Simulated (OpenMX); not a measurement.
## NaI: 7 runs along one coordinate

System: NaI (Fm-3m, 2 atoms in the cell).
Method: Kohn-Sham DFT of a periodic cell, PBE, OpenMX 2013 PBE set, no spin polarisation (OpenMX 3.8.5).

The 7 runs differ only in the geometry, by an even scaling of the cell at fixed fractional positions. The structure derives from an entry of the Crystallography Open Database.

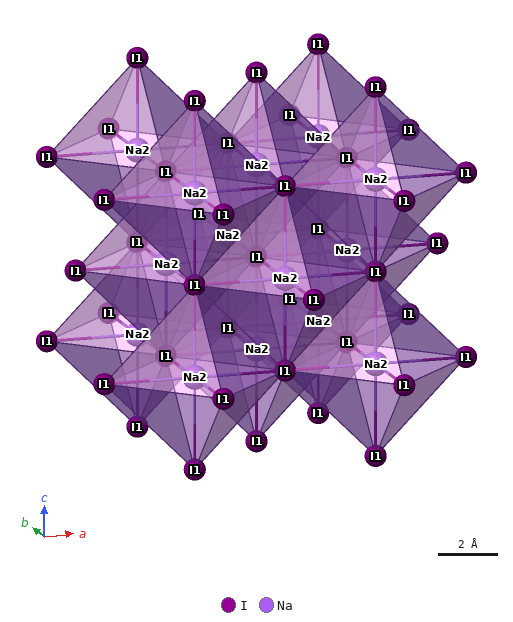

Figure 1. The structure of run 4 (polyhedral view of the cell 4 times as large as that of the calculation, set on its symmetry axes, seen slightly off an axis; polyhedra are completed across the faces of the cell; atoms are numbered from 1 in the order of the input).

### Input of run 4
```
System.CurrrentDirectory             ./
System.Name                          NaI
DATA.PATH                            ./DFT_DATA13
level.of.stdout                      1
level.of.fileout                     1
Species.Number                       2
<Definition.of.Atomic.Species
  I   I7.0-s3p2d2f1          I_PBE13
  Na  Na9.0-s3p2d1           Na_PBE13
Definition.of.Atomic.Species>

Atoms.Number                         2
Atoms.SpeciesAndCoordinates.Unit     FRAC
<Atoms.SpeciesAndCoordinates
    1  I     0.5000000000    0.5000000000    0.5000000000   3.500  3.500
    2  Na    0.0000000000    0.0000000000    0.0000000000   4.500  4.500
Atoms.SpeciesAndCoordinates>

Atoms.UnitVectors.Unit               Ang
<Atoms.UnitVectors
     0.0000000000    3.2364000000    3.2364000000
     3.2364000000    0.0000000000    3.2364000000
     3.2364000000    3.2364000000    0.0000000000
Atoms.UnitVectors>

scf.XcType                           GGA-PBE
scf.SpinPolarization                 off
scf.ElectronicTemperature            580.226
scf.energycutoff                     500.0
scf.maxIter                          100
scf.EigenvalueSolver                 band
scf.Kgrid                            7 7 7
scf.Mixing.Type                      rmm-diisk
scf.Init.Mixing.Weight               0.05
scf.Min.Mixing.Weight                0.001
scf.Max.Mixing.Weight                0.3
scf.Mixing.History                   25
scf.Mixing.StartPulay                8
scf.criterion                        1.0e-8
scf.stress.tensor                    on
MD.Type                              nomd
```

Command:
```bash
openmx NaI.dat -nt 1 > NaI.std
```

Run 6 has the same physical settings and fractional positions; its lattice vectors (Å) are:
```
   0.000000    3.278989    3.278989
   3.278989    0.000000    3.278989
   3.278989    3.278989    0.000000
```

### Results, with one run withheld

| run | volume per atom (Å³) | free energy per atom, from the lowest run given (meV) | gap on the mesh (eV) |
| --- | --- | --- | --- |
| 1 | 31.865 | 18.46 | 3.91 |
| 2 | 32.543 | 11.07 | 3.85 |
| 3 | 33.221 | 5.60 | 3.79 |
| 4 | 33.899 | 1.95 | 3.74 |
| 5 | 34.577 | 0.00 | 3.69 |
| 6 | 35.255 | ? | ? |
| 7 | 35.933 | 0.16 | 3.59 |

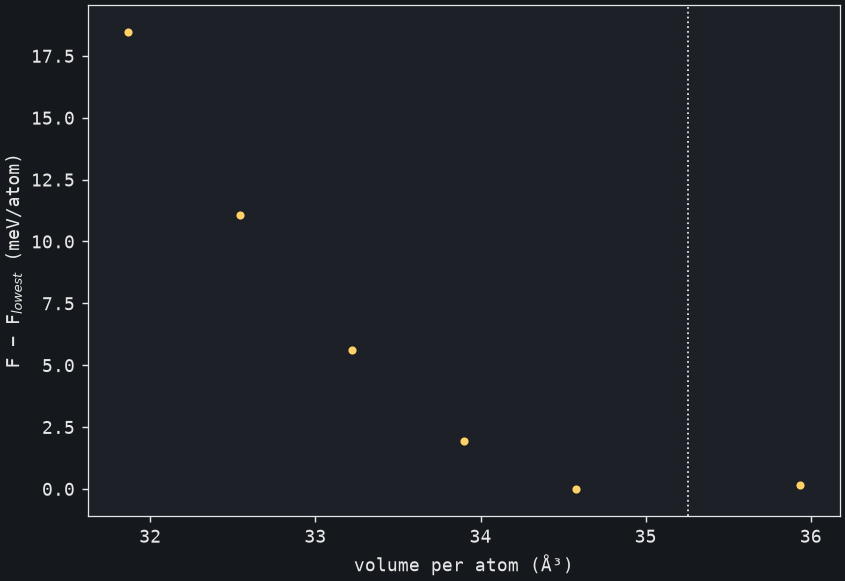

Figure 2. Free energy per atom of the runs given; the dotted line marks run 6.

Fit the runs given and predict run 6.

A cubic polynomial in V^(−2/3) (the Birch–Murnaghan form), fitted to the 6 runs given, misses them by at most 0.03 meV per atom. With x = V^(−2/3) − 0.09598 Å⁻², it reads F = 3.2185 + 2671.9 x + 4.7151e+05 x² + 1.1361e+06 x³ (meV per atom). At run 6 it gives −0.59 meV per atom, and the run itself gives −0.55. The fit has its minimum at 35.193 Å³ per atom, where V d²F/dV² gives 16.2 GPa: the bulk modulus at this level, since symmetry fixes the shape and the positions. The gap on the mesh goes, without turning, from 3.91 eV in run 1 to 3.59 eV in run 7; run 6 has 3.64 eV. These are gaps of this functional on this mesh, which can miss the band edges; they aren't the measured gap.

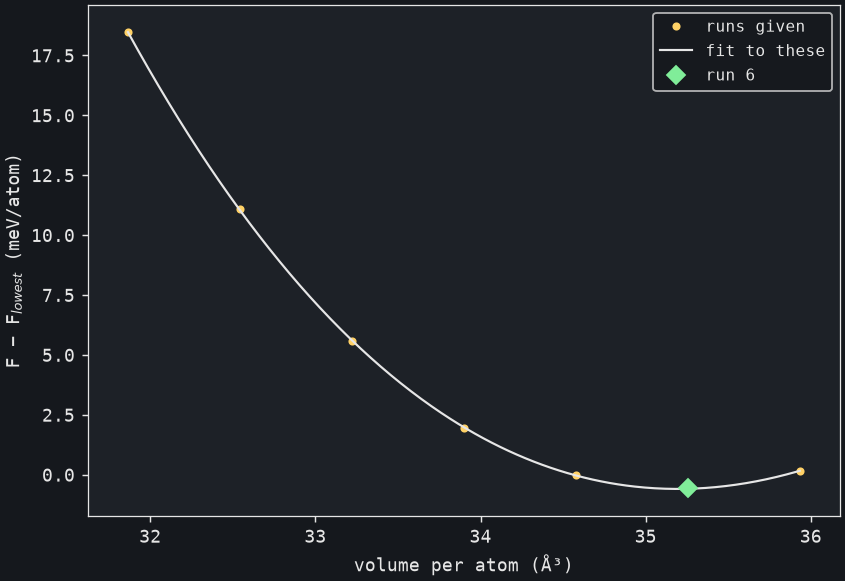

Figure 3. The fit and the withheld run.

### Some lines of the output (run 6)
```
[...]
  Cell_Volume =    475.824083510439 (Bohr^3)
        Total energy (Hartree) at MD = 1
   kloop=0
   kloop=1
   kloop=171
```

Notes: With a small basis of atomic orbitals these values can differ much from converged plane-wave results.

Timing: 7 timed runs behind this (PBE single point; inputs of 2 atoms) took 60 to 71 s of wall time each (median 65 s), on one thread of Arm Neoverse V2. The hosts were shared, so the times are rough.
